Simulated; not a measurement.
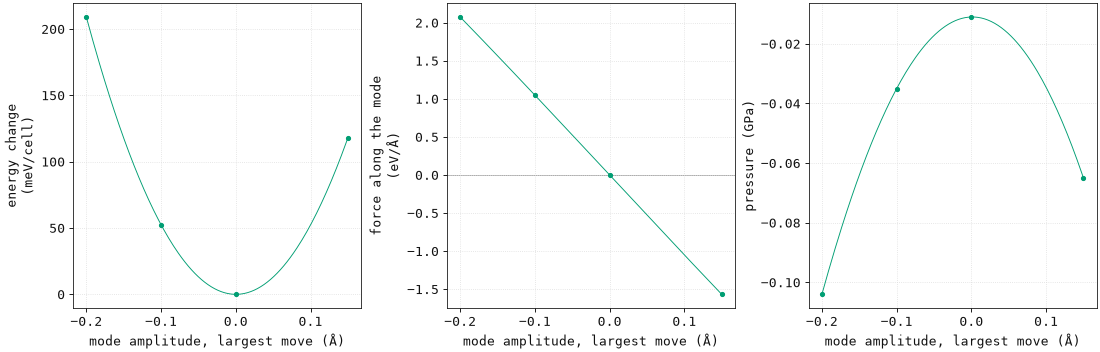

The picture above shows the energy change, force along the mode and pressure against mode amplitude for Ge, space group Ia-3 (No. 206).

The given structure:
```
CELL_PARAMETERS angstrom
-3.48417 3.48417 3.48417
3.48417 -3.48417 3.48417
3.48417 3.48417 -3.48417
ATOMIC_POSITIONS crystal
Ge 0.50000 0.00000 0.79890
Ge 0.79890 0.50000 0.00000
Ge 0.00000 0.79890 0.50000
Ge 0.70110 0.70110 0.70110
Ge 0.50000 0.00000 0.20110
Ge 0.20110 0.50000 0.00000
Ge 0.00000 0.20110 0.50000
Ge 0.29890 0.29890 0.29890
```

Displacement pattern for amplitude 1 (x, y, z for each atom, in the order of the cell):
```tsv
atom	x	y	z
Ge1	0.00	0.67	0.00
Ge2	0.65	-0.67	-0.37
Ge3	0.00	0.46	0.37
Ge4	-0.65	-0.46	0.00
Ge5	0.00	0.67	0.00
Ge6	0.65	-0.67	-0.37
Ge7	0.00	0.46	0.37
Ge8	-0.65	-0.46	0.00
```

Computed with an electronic-structure code: a normal mode of the cell frozen into a crystal at growing amplitude, by plane-wave density functional theory with PAW datasets, free energies less that of the undisturbed cell, pressure positive in compression; scalar-relativistic. Level: r2SCAN, no spin polarisation.

- wave cutoff: 500 eV
- k mesh: 8×8×8
- occupations: Gaussian
- smearing width: 0.15 eV
- k shift: (0, 0, 0) (mesh steps)
- start: relaxed

Does the undistorted structure sit at the bottom of the curve?

Answer. Yes: the energy rises on both sides of the starting structure, which is therefore a minimum along this path.

Read off the course of the force along the mode.

Answer. It falls from 2.08 eV/Å at mode amplitude −0.20 Å to −1.57 eV/Å at 0.15 Å, and changes sign near 0.00 Å.

What does the pressure do across the range?

Answer. It goes from −0.104 GPa at mode amplitude −0.20 Å to −0.065 GPa at 0.15 Å, not monotonically, with a high of −0.011 GPa at 0.00 Å.

Cost: 4 of the runs behind this (r2SCAN single point; inputs of 8 atoms) took 19 s to 3.4 min of wall time each, on 2 threads of Arm Neoverse V2. Launch command: `dft run input.yaml --threads 2 --pin off --max-ram 5120MiB --backend cpu --events-out ev --progress --plain --runs-dir out`. The hosts were shared with other jobs. The program was a development build.
